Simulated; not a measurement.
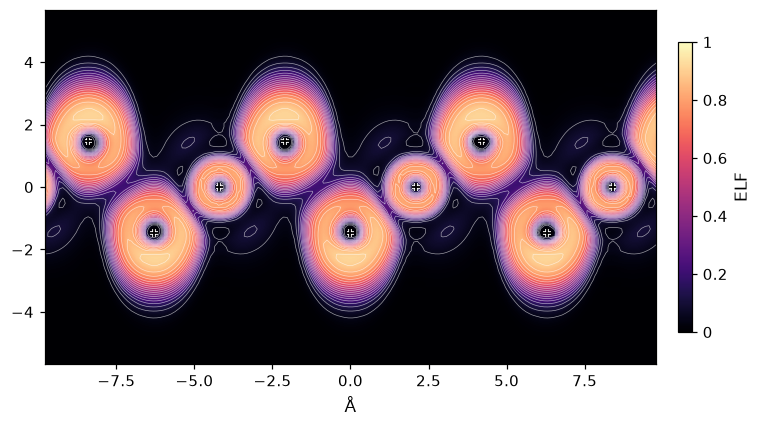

The ELF on a plane through atoms (crosses mark nuclei in the plane).

Computed with an electronic-structure code, DFT PBE+D3(BJ), scalar-relativistic, plane waves, PAW.

Candidates:
A. ZrS$_{2}$ (slab), a = 10.91 Å, b = 10.91 Å, c = 18.92 Å, α = 90.00°, β = 90.00°, γ = 120.00°. 
B. InSe (slab), a = 4.04 Å, b = 4.04 Å, c = 30.66 Å, α = 90.00°, β = 90.00°, γ = 120.00°. 

### Which candidate gave the map?

Candidate A: ZrS$_{2}$ on the (110) plane of the calculation cell, a cut from vacuum to vacuum, which holds S and Zr. Zr–S (2.56 Å): the ELF peaks at about 0.85 in the valence shell of S, 0.8 Å from its nucleus, and is about 0.40 at the midpoint.

Cost: of two timed runs behind this (PBE+D3(BJ) relaxation), the shorter took 51 s of wall time and the longer 75 s, on 2 to 4 threads of Arm Neoverse V1 or Arm Neoverse V2. Shared hosts; development build.
